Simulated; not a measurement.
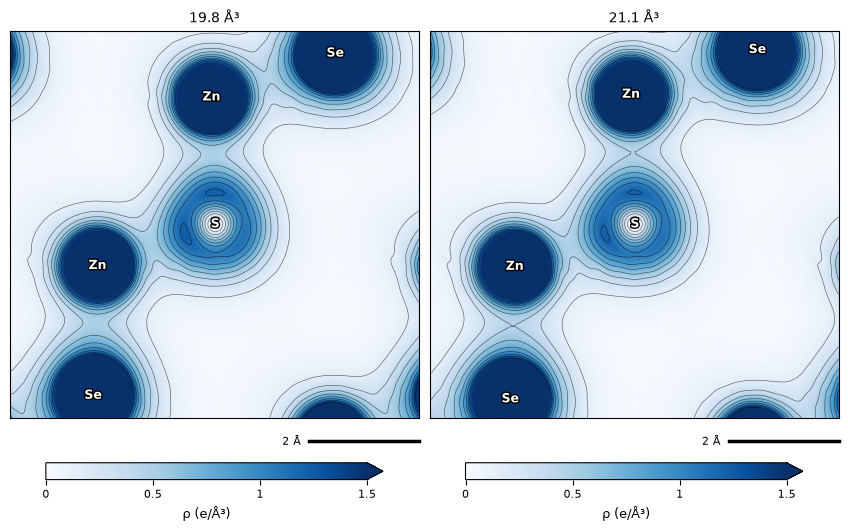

Zn2SeS. The valence charge density (pseudo) of cells scaled evenly to different volumes (given per atom above each panel), on the (101̄) plane of each (indices in the axes of the cell below), at one length scale and on one colour scale.

A structure from a database of computed crystals, not necessarily the ambient phase.

All numbers below come from an electronic-structure code, Kohn-Sham DFT of a periodic cell, PBEsol, built-in PAW.

Core electrons are frozen (PAW), and the valence fields are smoothed inside the atomic spheres.

The largest cell:

```
CELL_PARAMETERS angstrom
3.90750 0.00000 0.00000
-1.95375 1.12800 6.38365
1.95375 -3.38399 0.00000
ATOMIC_POSITIONS crystal
Se 0.62453 0.87358 0.62453
Zn 0.49638 0.48913 0.49638
Zn 0.00374 0.01123 0.00374
S 0.12535 0.37605 0.12535
```

| volume (Å³/atom) | Zn–S contact in the plane (Å) | ρ at its midpoint (e/Å³) | pressure (GPa) | gap on the mesh (eV) | 
| --- | --- | --- | --- | --- |
| 19.84 | 2.281 | 0.566 | 3.6 | 1.61 | 
| 20.26 | 2.297 | ? | ? | ? | 
| 21.10 | 2.329 | 0.521 | −1.2 | 1.37 | 

### Estimate the missing row, and compare with the calculation.

Over the known rows ln ρ falls by 1.73 per Å of Zn–S distance (the line through the two), which gives 0.551 e/Å³ at 2.297 Å; the calculation gives 0.550 e/Å³. For the pressure, a straight line in volume between the neighbouring rows gives 2.0 GPa; the calculation gives 1.8. For the gap on the mesh, a straight line in volume between the neighbouring rows gives 1.53 eV; the calculation gives 1.53.

Run times: 3 timed runs behind this (PBEsol single point; inputs of 4 atoms) took 19 to 20 s of wall time each, on one thread of Intel Xeon at 2.3 GHz. Launch command: `dft run input.yaml --threads 1 --pin off --max-ram 3584MiB --backend cpu --events-out ev --progress --plain --runs-dir out`. The hosts were shared with other jobs. The program was a development build.
